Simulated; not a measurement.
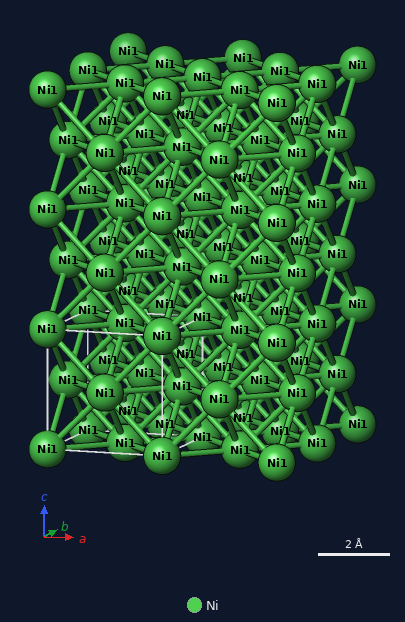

**Figure 1.** The input geometry of run A (ball-and-stick view of the cell 4 times as large as that of the calculation, set on its symmetry axes, repeated 2 × 2 × 3, seen slightly off an axis; atoms are numbered from 1 in the order of the input). An atom can appear more than once, as a periodic image. Near neighbours in the periodic cell (some may lie outside the picture): Ni has 12 Ni at 2.44 Å.

# Two runs on Ni

System: Ni (Fm-3m, 1 atom in the cell).
Method of run A: DFT PBE, scalar-relativistic, plane waves, PAW, spin-polarised.

The structure derives from an entry of the Crystallography Open Database. Text and figures count atoms from 1; the logs count them from 0 in places.

### Input file, run A
```yaml
crystal:
  lattice:
    - [0.0, 1.7233249647, 1.7233249647]
    - [1.7233249647, 0.0, 1.7233249647]
    - [1.7233249647, 1.7233249647, 0.0]
  atoms:
    - { symbol: Ni, position: [0.0, 0.0, 0.0], spin: 0.75 }
basis:
  ecutwfc: 420
kpoints:
  mp_grid: { grid: [20, 20, 20] }
hamiltonian:
  xc: pbe
scf:
  occupations: { method: gaussian, width: 0.1 }
output:
  forces: true
  stress: true
  eigenvalues: true
  populations: true
magnetization:
  spin_polarized: true
```

Launched with:
```bash
dft run input.yaml --threads 1 --pin off --max-ram 2560MiB --backend cpu --events-out ev --progress --plain --runs-dir out
```

Hardware: 1 thread of Arm Neoverse V1, 24 GiB of memory available, shared host.

### Output, shortened to warnings, some set-up lines, iterations and results (run A)
```
Basis set: ecut = 420 eV, 181 PW (Γ), exchange–correlation on 36×36×36 points (8 copies of the dense FFT grid, shifted against one another)
Symmetry: 48 space group operations
k-points: 256 of 8000
Initial density: superposition of atomic densities (chi_scale 0.1, normalization cell)
[...]
SCF iter   1: F=—  HF=-5838.955432 eV  |F-HF|=—  |Δ(HF+E_count)|=         —  Δρ=1.03e-1 (↑2.19e-2 ↓1.03e-1)  dr2=9.18e-1  dr2_m=1.63e-1  M=0.854 μB ∫|m|=0.909 μB  β_m=0.30  …
SCF iter   2: F=—  HF=-5838.733212 eV  |F-HF|=—  |Δ(HF+E_count)|=   2.22e-1  Δρ=4.78e-2 (↑4.78e-2 ↓3.85e-2)  dr2=3.42e-1  dr2_m=6.19e-3  M=0.698 μB ∫|m|=0.758 μB  β_m=0.25  …
SCF iter   3: F=—  HF=-5838.948662 eV  |F-HF|=—  |Δ(HF+E_count)|=   2.15e-1  Δρ=1.88e-2 (↑1.88e-2 ↓1.28e-2)  dr2=2.68e-2  dr2_m=5.71e-3  M=0.701 μB ∫|m|=0.765 μB  β_m=0.46  …
SCF iter   4: F=—  HF=-5839.491469 eV  |F-HF|=—  |Δ(HF+E_count)|=   5.43e-1  Δρ=1.86e-2 (↑1.53e-2 ↓1.86e-2)  dr2=6.22e-2  dr2_m=1.19e-3  M=0.663 μB ∫|m|=0.736 μB  β_m=0.46  …
SCF iter   5: F=—  HF=-5839.699878 eV  |F-HF|=—  |Δ(HF+E_count)|=   2.08e-1  Δρ=8.80e-3 (↑3.15e-3 ↓8.80e-3)  dr2=4.35e-3  dr2_m=2.74e-3  M=0.626 μB ∫|m|=0.713 μB  β_m=0.51  …
SCF iter   6: F=—  HF=-5839.697535 eV  |F-HF|=—  |Δ(HF+E_count)|=   2.34e-3  Δρ=3.89e-3 (↑1.12e-3 ↓3.89e-3)  dr2=5.65e-4  dr2_m=5.53e-4  M=0.631 μB ∫|m|=0.715 μB  β_m=0.75  …
SCF iter   7: F=—  HF=-5839.697956 eV  |F-HF|=—  |Δ(HF+E_count)|=   4.20e-4  Δρ=2.39e-3 (↑9.46e-4 ↓2.39e-3)  dr2=1.47e-4  dr2_m=2.54e-4  M=0.630 μB ∫|m|=0.714 μB  β_m=0.88  …
SCF iter   8: F=—  HF=-5839.697976 eV  |F-HF|=—  |Δ(HF+E_count)|=   2.05e-5  Δρ=5.74e-4 (↑3.17e-4 ↓5.74e-4)  dr2=4.80e-5  dr2_m=1.78e-6  M=0.629 μB ∫|m|=0.713 μB  β_m=0.94  …
SCF iter   9: F=—  HF=-5839.697993 eV  |F-HF|=—  |Δ(HF+E_count)|=   1.74e-5  Δρ=2.92e-4 (↑8.48e-5 ↓2.92e-4)  dr2=8.09e-6  dr2_m=1.16e-6  M=0.629 μB ∫|m|=0.713 μB  β_m=0.94  …
SCF iter  10: F=—  HF=-5839.697993 eV  |F-HF|=—  |Δ(HF+E_count)|=   4.42e-9  Δρ=1.71e-5 (↑5.78e-6 ↓1.71e-5)  dr2=3.00e-8  dr2_m=3.14e-9  M=0.629 μB ∫|m|=0.713 μB  β_m=0.97  …
SCF iter  11: F=-5839.697993 eV  HF=-5839.697993 eV  |F-HF|=3.99e-9  |Δ(HF+E_count)|=   4.50e-9  Δρ=6.21e-6 (↑3.06e-6 ↓6.21e-6)  dr2=5.20e-9  dr2_m=2.49e-10  M=0.629 μB …
SCF 1 converged in 11 iterations: F = -5839.697993 eV  dr2 = 5.20e-9
SCF converged after 11 iterations
Magnetization: 0.6287 μB (9.3144 up, 8.6856 down)
Absolute magnetization: 0.7139 μB (∫|ρ↑−ρ↓|, with the PAW one-centre terms)
Spin contamination: 0.0062 ħ² per cell (⟨S²⟩ above its minimum at these occupations)
Per-site moments (μB) at R_I (Å): [(0.6652953632217491, 1.0053241842001361)]
Free energy (F): -5839.697993 eV
Harris-Foulkes:  -5839.697993 eV  (|F-HF|=3.99e-9)
Internal energy: -5839.690007 eV  (E = F + TS)
E sigma→0 (E₀):  -5839.694000 eV
Entropy (-TS):   -0.007987 eV (-7.987 meV/atom)
Fermi energy:    19.626762 eV
--- Per-component energies (eV) ---
  E_band       = -260.979245
  E_kinetic    = 283.379636
  E_local      = -3335.643217  (includes V_loc(G=0)·N_el)
  E_nonlocal   = 634.927560
  E_hartree    = 1395.211684
  E_xc         = -85.449838
  E_vxc        = -110.233120  (∫ρ·V_xc dr)
  E_paw        = -1629.015260  (= ΣΔE_a)
  E_vpaw       = -523.839375  (= ΣTr[D̂ρ^β])
  E_aug_tail   = 0.000451  (compensation charges beyond the density's cutoff)
  E_ewald      = -3103.101024
  E_smearing   = -0.007987  (= −TS)
  E_closure    = -0.000000  (closes the sum)
  Σ components = -5839.697993   (vs F -5839.697993, Δ=0.00e0)
--- Forces (eV/Å), atoms counted from 1 ---
  atom   1  Ni    -0.00000000     0.00000000    -0.00000000
  max |Σ_I F_I| component: 1.36e-31 eV/Å
--- Stress (GPa, compression-positive) ---
       14.387163      -0.000000      -0.000000
       -0.000000      14.387163      -0.000000
        0.000000      -0.000000      14.387163
  P = ⅓ Tr σ = 14.3872 GPa (143.872 kbar)
--- Löwdin populations: 1 site ---
  site symbol       q [e]    m [muB]
     0     Ni     17.7797     0.6572
  spilling = 0.012237 (of n_electrons = 18.000000)
```

The input of run B differs as follows (lines with − go, lines with + come):
```diff
-  ecutwfc: 420
+  ecutwfc: "36.7 Ry"
+  dispersion: d3bj
-  populations: true
```

What does this change do to the results?

The total energies belong to different models, so their difference says nothing on which is more stable or more accurate. The pressure goes from 14.39 to 6.41 GPa. The number of SCF iterations is the same. The plane waves at Γ go from 181 to 259.

### Output, shortened to warnings, some set-up lines, iterations and results (run B)
```
Basis set: ecut = 499.3289376138798 eV, 259 PW (Γ), exchange–correlation on 36×36×36 points (8 copies of the dense FFT grid, shifted against one another)
Symmetry: 48 space group operations
k-points: 256 of 8000
Initial density: superposition of atomic densities (chi_scale 0.1, normalization cell)
[...]
SCF iter   1: F=—  HF=-5839.449228 eV  |F-HF|=—  |Δ(HF+E_count)|=         —  Δρ=1.03e-1 (↑2.19e-2 ↓1.03e-1)  dr2=9.20e-1  dr2_m=1.64e-1  M=0.854 μB ∫|m|=0.909 μB  β_m=0.30  …
SCF iter   2: F=—  HF=-5839.223014 eV  |F-HF|=—  |Δ(HF+E_count)|=   2.26e-1  Δρ=4.78e-2 (↑4.78e-2 ↓3.85e-2)  dr2=3.42e-1  dr2_m=6.22e-3  M=0.698 μB ∫|m|=0.758 μB  β_m=0.25  …
SCF iter   3: F=—  HF=-5839.442913 eV  |F-HF|=—  |Δ(HF+E_count)|=   2.20e-1  Δρ=1.90e-2 (↑1.90e-2 ↓1.29e-2)  dr2=2.82e-2  dr2_m=5.67e-3  M=0.701 μB ∫|m|=0.765 μB  β_m=0.47  …
SCF iter   4: F=—  HF=-5839.993780 eV  |F-HF|=—  |Δ(HF+E_count)|=   5.51e-1  Δρ=1.86e-2 (↑1.52e-2 ↓1.86e-2)  dr2=6.23e-2  dr2_m=1.21e-3  M=0.663 μB ∫|m|=0.735 μB  β_m=0.47  …
SCF iter   5: F=—  HF=-5840.194733 eV  |F-HF|=—  |Δ(HF+E_count)|=   2.01e-1  Δρ=9.57e-3 (↑2.62e-3 ↓9.57e-3)  dr2=5.69e-3  dr2_m=2.77e-3  M=0.625 μB ∫|m|=0.712 μB  β_m=0.50  …
SCF iter   6: F=—  HF=-5840.192244 eV  |F-HF|=—  |Δ(HF+E_count)|=   2.49e-3  Δρ=3.96e-3 (↑1.10e-3 ↓3.96e-3)  dr2=5.96e-4  dr2_m=5.59e-4  M=0.631 μB ∫|m|=0.715 μB  β_m=0.75  …
SCF iter   7: F=—  HF=-5840.192592 eV  |F-HF|=—  |Δ(HF+E_count)|=   3.48e-4  Δρ=2.31e-3 (↑9.24e-4 ↓2.31e-3)  dr2=1.30e-4  dr2_m=2.38e-4  M=0.630 μB ∫|m|=0.714 μB  β_m=0.88  …
SCF iter   8: F=—  HF=-5840.192607 eV  |F-HF|=—  |Δ(HF+E_count)|=   1.53e-5  Δρ=5.45e-4 (↑2.43e-4 ↓5.45e-4)  dr2=3.75e-5  dr2_m=2.48e-6  M=0.629 μB ∫|m|=0.713 μB  β_m=0.90  …
SCF iter   9: F=—  HF=-5840.192621 eV  |F-HF|=—  |Δ(HF+E_count)|=   1.36e-5  Δρ=2.82e-4 (↑8.14e-5 ↓2.82e-4)  dr2=7.55e-6  dr2_m=1.09e-6  M=0.629 μB ∫|m|=0.713 μB  β_m=0.93  …
SCF iter  10: F=—  HF=-5840.192621 eV  |F-HF|=—  |Δ(HF+E_count)|=   3.21e-7  Δρ=2.11e-5 (↑7.24e-6 ↓2.11e-5)  dr2=4.74e-8  dr2_m=4.85e-9  M=0.629 μB ∫|m|=0.713 μB  β_m=0.96  …
SCF iter  11: F=-5840.192621 eV  HF=-5840.192621 eV  |F-HF|=3.21e-9  |Δ(HF+E_count)|=   1.10e-8  Δρ=6.16e-6 (↑2.86e-6 ↓6.16e-6)  dr2=5.00e-9  dr2_m=2.77e-10  M=0.629 μB …
SCF 1 converged in 11 iterations: F = -5840.192621 eV  dr2 = 5.00e-9
SCF converged after 11 iterations
Magnetization: 0.6288 μB (9.3144 up, 8.6856 down)
Absolute magnetization: 0.7141 μB (∫|ρ↑−ρ↓|, with the PAW one-centre terms)
Spin contamination: 0.0062 ħ² per cell (⟨S²⟩ above its minimum at these occupations)
Per-site moments (μB) at R_I (Å): [(0.6654098154182739, 1.0053241842001361)]
Free energy (F): -5840.192621 eV
Harris-Foulkes:  -5840.192621 eV  (|F-HF|=3.21e-9)
Internal energy: -5840.184633 eV  (E = F + TS)
E sigma→0 (E₀):  -5840.188627 eV
Entropy (-TS):   -0.007987 eV (-7.987 meV/atom)
Fermi energy:    19.623548 eV
--- Per-component energies (eV) ---
  E_band       = -261.045252
  E_kinetic    = 283.342889
  E_local      = -3336.082413  (includes V_loc(G=0)·N_el)
  E_nonlocal   = 635.438318
  E_hartree    = 1395.562382
  E_xc         = -85.436892
  E_vxc        = -110.215807  (∫ρ·V_xc dr)
  E_paw        = -1629.415322  (= ΣΔE_a)
  E_vpaw       = -524.658593  (= ΣTr[D̂ρ^β])
  E_aug_tail   = 0.000250  (compensation charges beyond the density's cutoff)
  E_ewald      = -3103.101024
  E_disp       = -0.492820  (pairwise vdW)
  E_smearing   = -0.007987  (= −TS)
  E_closure    = -0.000000  (closes the sum)
  Σ components = -5840.192621   (vs F -5840.192621, Δ=0.00e0)
--- Forces (eV/Å), atoms counted from 1 ---
  atom   1  Ni    -0.00000000     0.00000000    -0.00000000
  max |Σ_I F_I| component: 1.31e-31 eV/Å
--- Stress (GPa, compression-positive) ---
        6.413214       0.000000       0.000000
       -0.000000       6.413214      -0.000000
       -0.000000       0.000000       6.413214
  P = ⅓ Tr σ = 6.4132 GPa (64.132 kbar)
```

### The two runs side by side

```csv
quantity,run A,run B
outcome,converged,converged
free energy per atom (eV),−5839.6980,−5840.1926
"energy per atom, smearing taken to zero (eV)",−5839.6940,−5840.1886
gap on the mesh (eV),0.00,0.00
net moment of the cell (μB),0.63,0.63
absolute moment of the cell (μB),0.71,0.71
pressure (GPa),14.39,6.41
largest force (eV/Å),0.000,0.000
SCF iterations,11,11
irreducible k-points,256,256
plane waves at Γ,181,259
wall time (shared host),9.2 s,9.2 s
```

For run A: The cell is under a pressure of 14.4 GPa at this level, so it is not at its volume of zero pressure. For run B: The cell is under a pressure of 6.4 GPa at this level, so it is not at its volume of zero pressure.
